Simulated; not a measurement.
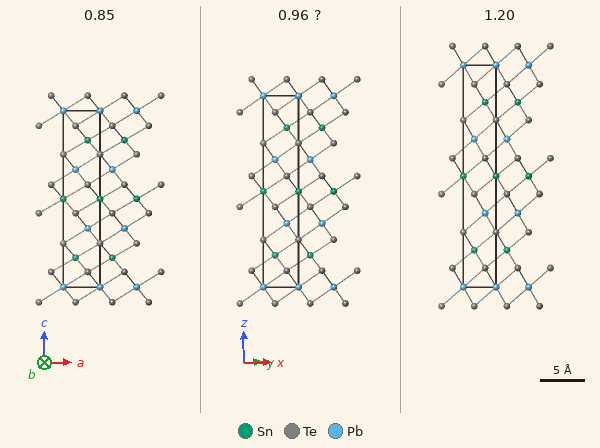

Solid SnTe₂Pb (R-3m): the ratio of the cell's length along z to its lengths across, counted as 1 for the reference, is changed at fixed volume (a c/a path), with the atoms kept at their fractional coordinates. x, y and z are the Cartesian axes of the input. Style: ball-and-stick. Shown: the conventional cell (3 times the calculation's cell), repeated 2 × 2 × 1 with one cell outlined, along the b axis. Lengths and directions refer to the drawn axes.

The calculation used DFT LDA, scalar-relativistic, plane waves, PAW. Settings: plane-wave cutoff 420 eV; k-point mesh 9 × 9 × 9; occupations gaussian; smearing width 0.03 eV; no spin polarisation. Energies (free energies at the smearing named) are counted from the cell as listed in its source, which wasn't relaxed.

| axial ratio over its reference value | ΔE (meV/atom) |
| --- | --- |
| 0.85 | 53.5 |
| 0.92 | 15.6 |
| 0.96 | ? |
| 1.00 | 0.0 |
| 1.10 | 22.4 |
| 1.20 | 79.3 |

### One row is withheld. What is its energy?

A straight line between the two neighbours gives 7.8 meV/atom. A cubic through the four nearest rows (0.85, 0.92, 1.00, 1.10) gives, with Lagrange weights, (−0.0853)(53.5) + (0.6111)(15.6) + (0.5133)(0.0) + (−0.0391)(22.4) = 4.1 meV/atom. The calculation gives 3.9 meV/atom, so the cubic is 0.2 meV/atom too high and the straight line 3.9 meV/atom too high, as the curve bends upwards here.

The whole profile:

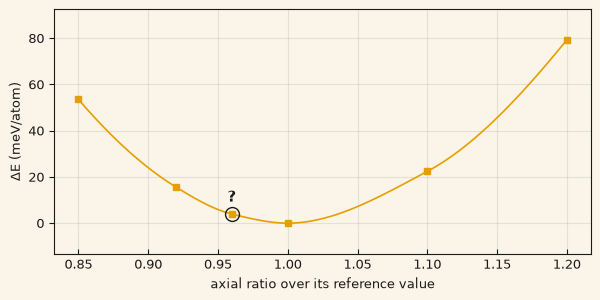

Time and hardware: 6 of the runs behind this (LDA single point; inputs of 4 atoms) took 26 to 31 s of wall time each (median 28 s), on one thread (processor not recorded). Launch command: `dft run input.yaml --threads 1 --pin off --max-ram 1228MiB --backend cpu --events-out ev --progress --plain --runs-dir out`. The program was a development build.
